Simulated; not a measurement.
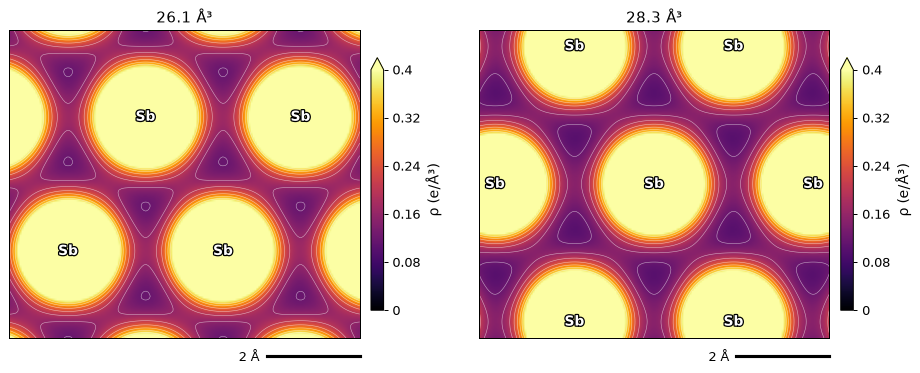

Sb. The valence electron density of cells scaled evenly to different volumes (given per atom above each panel), on the (111) plane of each (indices in the axes of the cell below), at one length scale and on one colour scale.

A structure from a database of computed crystals, not necessarily the ambient phase.

All numbers below come from Kohn-Sham DFT of a periodic cell, r2SCAN, built-in PAW.

The largest cell:

```yaml
crystal:
  lattice:
    - [0.00000, 2.41775, 2.41775]
    - [2.41775, 0.00000, 2.41775]
    - [2.41775, 2.41775, 0.00000]
  atoms:
    - { symbol: Sb, position: [0.00000, 0.00000, 0.00000] }
```

| volume (Å³/atom) | Sb–Sb contact in the plane (Å) | ρ at its midpoint (e/Å³) | pressure (GPa) | 
| --- | --- | --- | --- |
| 26.13 | 3.331 | 0.170 | 2.4 | 
| 26.67 | 3.353 | ? | ? | 
| 28.27 | 3.419 | 0.149 | −2.2 | 

What values belong in the row with question marks?

Over the known rows ln ρ falls by 1.50 per Å of Sb–Sb distance (the line through the two), which gives 0.164 e/Å³ at 3.353 Å; the calculation gives 0.164 e/Å³. For the pressure, a straight line in volume between the neighbouring rows gives 1.2 GPa; the calculation gives 1.1.

Timing: 3 timed runs behind this (r2SCAN single point) took 1.5 to 1.9 s of wall time each, on 2 threads of Arm Neoverse V1. Launch command: `dft run input.yaml --threads 2 --pin off --max-ram 5632MiB --backend cpu --events-out ev --progress --plain --runs-dir out`. The hosts were shared, so the times are rough. The program was a development build.
